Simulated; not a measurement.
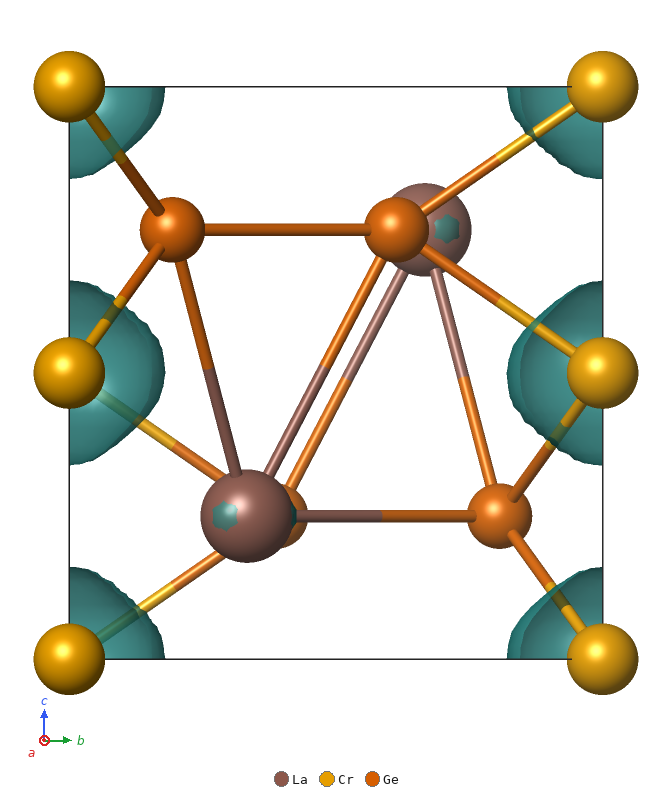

LaCrGe$_{3}$. Density of the Kohn–Sham states from −0.25 to +0.25 eV about the Fermi level (the states at the Fermi level), scaled to one electron a cell: teal surface at 0.015 1/Å³, in the conventional cell seen along the a axis.

Space group P6_3/mmc; not relaxed (largest force 0.3 eV/Å); spin-polarised. Net moment 2.7 μB in the 10-atom cell of the calculation; other magnetic orders weren't tried.

Method: DFT PBE, scalar-relativistic, plane waves, PAW.

In a PAW calculation such maps are meaningful between the atoms, not at the nuclei.

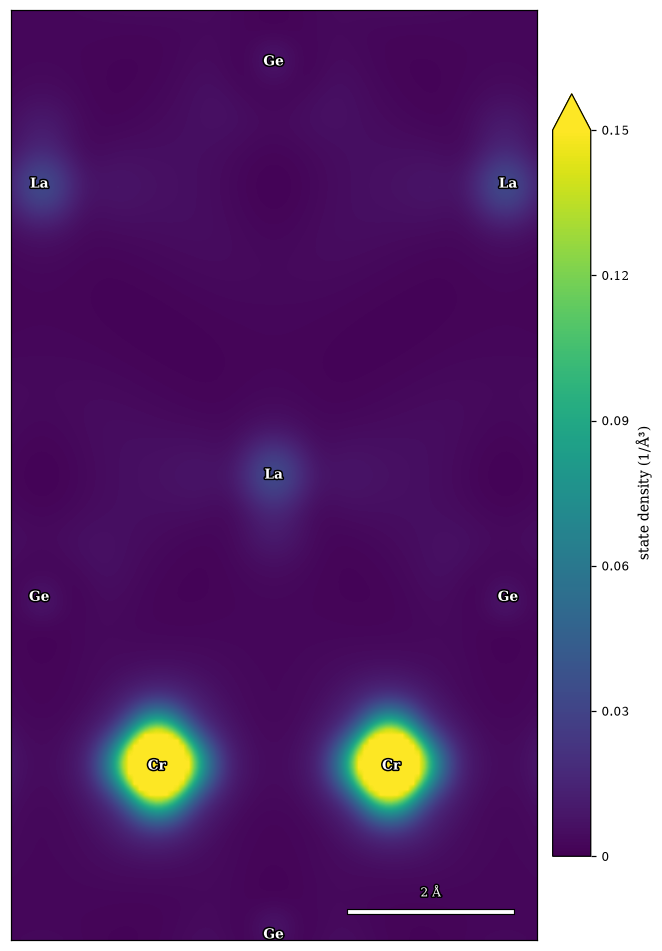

Also shown: a map on the (110) plane of the conventional cell.

What is the character of these states?

Answer. Löwdin projections on the PAW files' atomic orbitals give Cr 3d (50 %), Ge 4p (20 %) and La 5d (15 %).
In space (atomic cells sized by Bader volumes) the density divides as Cr about 45 %, Ge about 35 % and La about 15 %.
Its net spin polarisation is −34 % (up less down).
Little of the density lies between the atoms' surroundings.

Time and hardware: of two timed runs behind this (inputs of 10 atoms), the shorter took 57 s of wall time and the longer 2.1 min, on 2 threads of Arm Neoverse V1. Launch command: `dft run input.yaml --threads 2 --pin off --max-ram 4096MiB --backend cpu --events-out ev --progress --plain --runs-dir out`. The hosts were shared with other jobs. The program was a development build.
